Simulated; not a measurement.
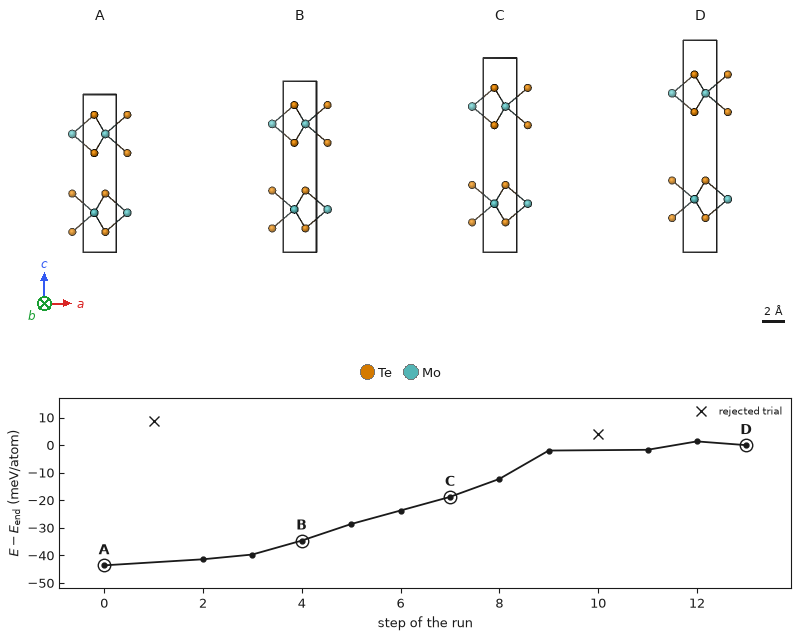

Frames of a relaxation of crystalline Te₂Mo (set up in P6_3/mmc), marked on the history of the run. The picture is a ball-and-stick view of the cell of the calculation, seen along the b axis.

Case: relaxed at -2 GPa.

These are results of DFT r2SCAN, scalar-relativistic, plane waves, PAW, not measurements. Set-up: plane-wave cutoff 500 eV; k-point mesh 12 × 12 × 2; occupations gaussian; smearing width 0.02 eV; target pressure -2 GPa; no spin polarisation; cell and atoms relaxed; force threshold 0.008 eV/Å; at most 50 steps.

**What happens along the run?**

The run was cut off at its time limit before the program reported convergence, but its last step already meets the force threshold: the largest component is 0.002 eV/Å against 0.008 eV/Å. The pressure is within 0.01 GPa of its target. Over 11 accepted moves (13 points after the start) the energy rises by 43.6 meV per atom. With the target pressure of -2 GPa, the enthalpy E + pV changes by −85.2 meV per atom. The largest force component goes from 0.26 to 0.002 eV/Å. The pressure goes from −1.70 to −1.99 GPa. The line search rejected the trial steps at points 1, 10 of the run, counted from 0. The largest moves relative to the cell, 0.65 Å, are those of Te atoms. Mo stays in place. Cell: a = b 3.586 → 3.628 Å (+1.2 %), c 14.827 → 19.922 Å (+34.4 %). Volume +37.5 %. Near-neighbour distances that change, for instance: Mo–Te 2.744 → 2.740 Å. The space group stays P6_3/mmc (No. 194). From step 0 to 4: Te atoms move most (0.18 Å), volume +9.7 %, energy +9.0 meV per atom. From step 4 to 7: Te atoms move most (0.26 Å), volume +14.6 %, energy +15.8 meV per atom. From step 7 to 13: Te atoms move most (0.15 Å), volume +9.3 %, energy +18.8 meV per atom.

Limits of the set-up: without a dispersion correction the spacing of layers or molecules that only dispersion holds together is unreliable.

The run behind this (6 atoms in its input) was stopped at its time limit after 19 min of wall time on one thread of Intel Xeon at 2.5 GHz (Skylake/Cascade Lake), with a peak memory of 1.2 GiB. Launch command: `dft run input.yaml --threads 1 --pin off --max-ram 2560MiB --backend cpu --events-out ev --progress --plain --runs-dir out`. The host was shared with other jobs. The program was a development build.
